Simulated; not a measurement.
YRh: several calculations on one system

Part 1: Relaxation

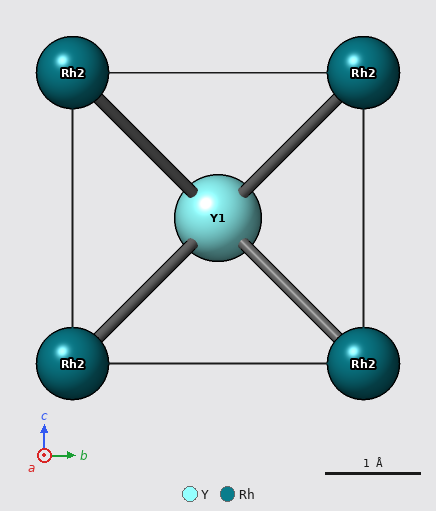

Starting structure of crystalline YRh (set up in Pm-3m). The picture is a ball-and-stick view of the cell of the calculation, seen along the a axis.

Case: relaxed at 90 GPa.

All numbers below come from DFT PBE, scalar-relativistic, plane waves, PAW.

The input:
```yaml
crystal:
  lattice:
    - [3.0626079719, 0.0, 0.0]
    - [0.0, 3.0626079719, 0.0]
    - [0.0, 0.0, 3.0626079719]
  atoms:
    - { symbol: "Y", position: [0.5, 0.5, 0.5] }
    - { symbol: Rh, position: [0.0, 0.0, 0.0] }
basis:
  ecutwfc: 420
kpoints:
  mp_grid: { grid: [14, 14, 14] }
hamiltonian:
  xc: pbe
scf:
  occupations: { method: gaussian, width: 0.1 }
output:
  forces: true
  stress: true
  eigenvalues: true
relax:
  adjacent_minimum: "off"
  f_tol: 0.008
  max_steps: 50
  cell: { stress_tol: 0.08, p_target: 90.0 }
```

Predict the outcome.

Answer. No atom moves by more than 0.005 Å relative to the cell. The volume changes by −3.2 %, with a = b = c 3.063 → 3.030 Å (−1.1 %). Among the contacts that change: Y1–Y1 3.063 → 3.030 Å, Y1–Rh2 2.652 → 2.624 Å. The space group stays Pm-3m (No. 221). The energy rises by 0.472 eV per cell of the calculation in 2 accepted moves (4 points after the start). With the target pressure of 90 GPa, the enthalpy E + pV changes by −37.6 meV per cell of the calculation. All forces vanish by symmetry, so only the cell relaxes. Pressure: 76.95 GPa at the start and 90.04 GPa at the end. The line search rejected the trial step at point 1 of the run, counted from 0. At 1 point the geometry stayed and the basis and grid were re-selected for the new cell (energy shift of 0.4 meV per cell of the calculation at most each time). The run took about 21 core-seconds on a shared host.

History of the run:

```json
{"step": "0", "E − E(0), meV/atom": "0.00", "pressure, GPa": "76.95", "volume, Å³/atom": "14.363", "note": ""}
{"step": "1", "E − E(0), meV/atom": "904.62", "pressure, GPa": "125.57", "volume, Å³/atom": "12.907", "note": "rejected"}
{"step": "2", "E − E(0), meV/atom": "218.27", "pressure, GPa": "89.07", "volume, Å³/atom": "13.941", "note": ""}
{"step": "3", "E − E(0), meV/atom": "235.72", "pressure, GPa": "90.03", "volume, Å³/atom": "13.909", "note": ""}
{"step": "4", "E − E(0), meV/atom": "235.93", "pressure, GPa": "90.04", "volume, Å³/atom": "13.909", "note": "same geometry, new basis"}
```

After the run, drawn alike:

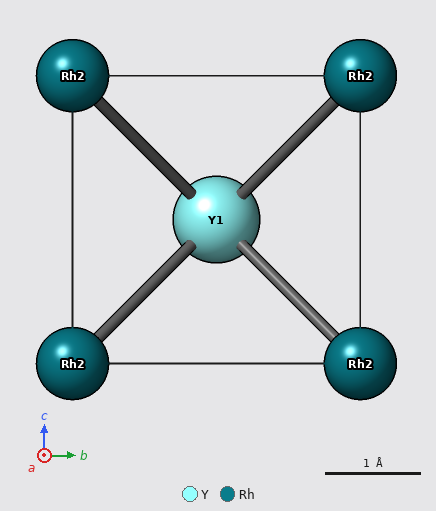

Part 2: Relaxation

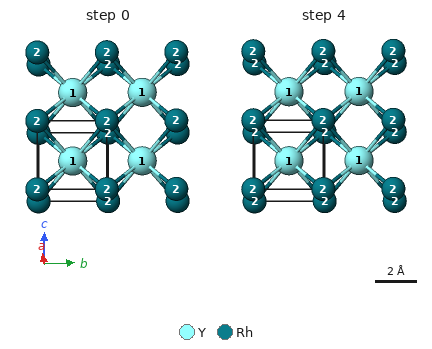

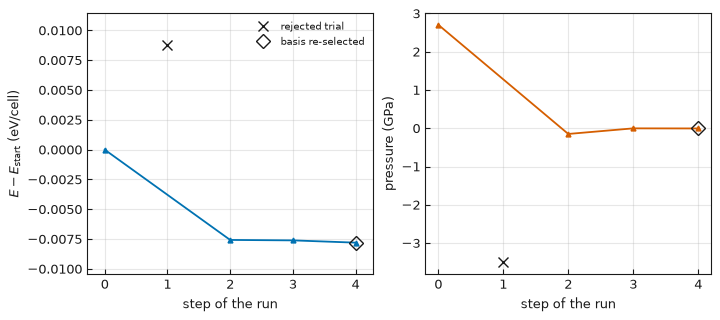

First and last geometry of a relaxation of solid YRh (set up in Pm-3m), with the history of the run. Style: ball-and-stick. Shown: the cell of the calculation, repeated 1 × 2 × 2 with one cell outlined, from a free direction.

All numbers below come from DFT PBE, scalar-relativistic, plane waves, PAW. Settings: plane-wave cutoff 420 eV; k-point mesh 12 × 12 × 12; occupations gaussian; smearing width 0.1 eV; no spin polarisation; cell and atoms relaxed; force threshold 0.005 eV/Å; at most 80 steps.

Did the run converge, and what did it change?

Answer. It converged. The energy falls by 7.8 meV per cell of the calculation in 2 accepted moves (4 points after the start). All forces vanish by symmetry, so only the cell relaxes. The pressure goes from 2.71 to 0.00 GPa. The line search rejected the trial step at point 1 of the run, counted from 0. The SCF was repeated once at an unchanged geometry on a basis and grid sized afresh for the cell, which shifted the energy by 0.2 meV per cell of the calculation at most. No atom moves by more than 0.005 Å relative to the cell. The volume changes by +2.4 %, with a = b = c 3.407 → 3.434 Å (+0.8 %). Among the contacts that change: Y1–Y1 3.407 → 3.434 Å, Y1–Rh2 2.951 → 2.974 Å. The space group stays Pm-3m (No. 221).

```csv
step,"E − E(0), meV/atom","pressure, GPa","volume, Å³/atom",note
0,0.00,2.71,19.774,
1,4.41,-3.51,20.961,rejected
2,-3.79,-0.15,20.274,
3,-3.80,0.00,20.246,
4,-3.90,0.00,20.246,"same geometry, new basis"
```

Part 3: A change

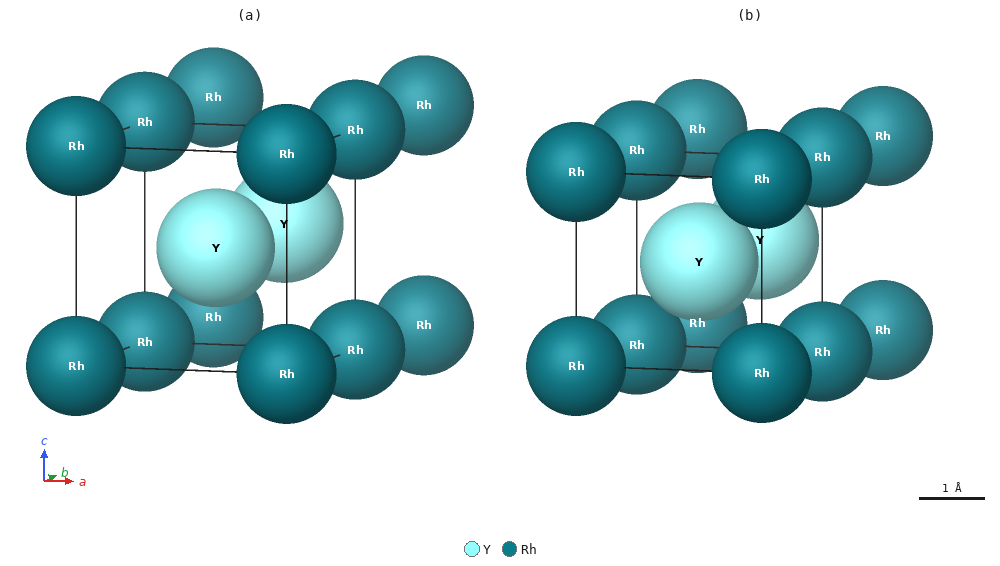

Left: solid YRh (set up in Pm-3m). Right: the same structure after one change, at the same scale. A spheres-only model of the cell of the calculation, repeated 1 × 2 × 1 with one cell outlined, seen slightly off an axis.

The calculation used DFT PBE, scalar-relativistic, plane waves, PAW. Settings: plane-wave cutoff 420 eV; occupations gaussian; smearing width 0.1 eV; no spin polarisation. The k-mesh is chosen for each cell (12×12×12, 14×14×14).

The crystal is put under a hydrostatic pressure of 90 GPa. Cell and atoms are relaxed at that pressure.

Q: And its effect?

A: It costs 1285 meV per atom. (The two runs use different k-meshes.) Pressure: 0.0 GPa before, 90.0 GPa after. The drawn cell changes as follows: a = b = c 3.434 → 3.030 Å (−11.8 %); the volume changes by −31.3 %. The atoms keep their places relative to the cell (all moves are under 0.005 Å). Near-neighbour distances before and after: Rh–Y 2.974 → 2.624 Å. The space group stays Pm-3m (No. 221).

Part 4: Series

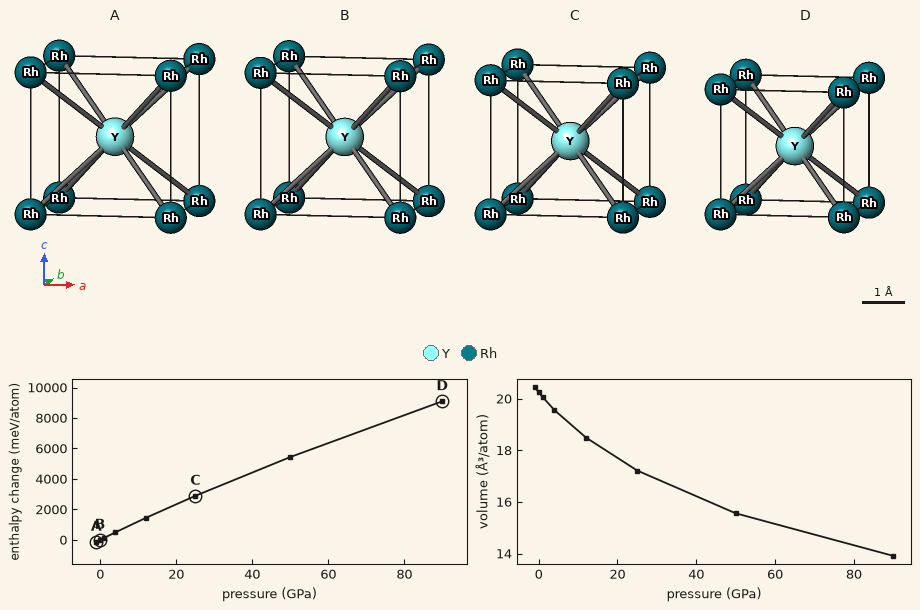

Members of a series of calculations on a crystal of YRh (set up in Pm-3m), marked on the first curve. The picture is a ball-and-stick view of the cell of the calculation, seen slightly off an axis.

Method: DFT PBE, scalar-relativistic, plane waves, PAW. Settings: plane-wave cutoff 420 eV; occupations gaussian; smearing width 0.1 eV; no spin polarisation. The k-mesh is chosen for each cell (12×12×12, 14×14×14).

Describe the series.

The structure is relaxed at several pressures. A (pressure −1.0 GPa): enthalpy change −127 meV/atom, volume 20.44 Å³ per atom. B (pressure 0.0 GPa): enthalpy change 0.0 meV/atom, volume 20.25 Å³ per atom. C (pressure 25.0 GPa): enthalpy change 2890 meV/atom, volume 17.22 Å³ per atom. D (pressure 90.0 GPa): enthalpy change 9099 meV/atom, volume 13.91 Å³ per atom. The rest compares A with D. The volume changes by −32.0 %, with a = b = c 3.445 → 3.030 Å (−12.0 %). Near-neighbour distances before and after: Rh–Y 2.984 → 2.624 Å.
